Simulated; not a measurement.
The structure in question:

```cif
data_structure
_symmetry_space_group_name_H-M 'P 1'
_symmetry_Int_Tables_number 1
_cell_length_a 3.1800
_cell_length_b 5.5079
_cell_length_c 5.1660
_cell_angle_alpha 90.000
_cell_angle_beta 90.000
_cell_angle_gamma 90.000
_cell_volume 90.48
loop_
_atom_site_label
_atom_site_type_symbol
_atom_site_fract_x
_atom_site_fract_y
_atom_site_fract_z
_atom_site_occupancy
Ga1 Ga 0.01965 0.33333 0.00000 1
Ga2 Ga 0.51965 0.16667 0.50000 1
N1 N 0.00000 0.33333 0.37500 1
N2 N 0.50000 0.16667 0.87500 1
Ga3 Ga 0.51965 0.83333 0.00000 1
Ga4 Ga 0.01965 0.66667 0.50000 1
N3 N 0.50000 0.83333 0.37500 1
N4 N 0.00000 0.66667 0.87500 1
```

**What crystal do these data define?**

Composition: GaN. Space group Cc (No. 9), lattice base-centred monoclinic. Cell content: 4 Ga, 4 N, that is 4 formula units. Ga sits among four N in a tetrahedral arrangement at 1.90 to 2.00 Å. N is linked to four Ga in a tetrahedral arrangement at 1.90 to 2.00 Å. The bonds build a three-dimensional framework.

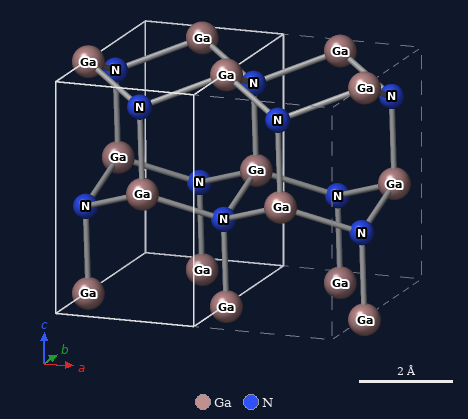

A ball-and-stick rendering, viewed slightly off an axis. Solid lines give the conventional unit cell, repeated here 2×1×1 times.

Starting structure: a structure as deposited in the Crystallography Open Database. The cell was then strained or its atoms displaced on purpose. It went into a calculation with the program.

At this level of theory the run's own cell isn't at rest (compressed, at 8 GPa and force components up to 0.8 eV/Å), so its distances can differ from those at equilibrium, the more so the softer the solid.

Time and hardware: the PBE single point behind this (4 atoms in its input) took 9.5 s on one thread of Intel Xeon 6975P-C (Granite Rapids), with a peak memory of 0.56 GiB. The command was `dft run input.yaml --threads 1 --pin off --max-ram 2560MiB --backend cpu --events-out ev --progress --plain --runs-dir out`. The host was shared, and the program was a development build.
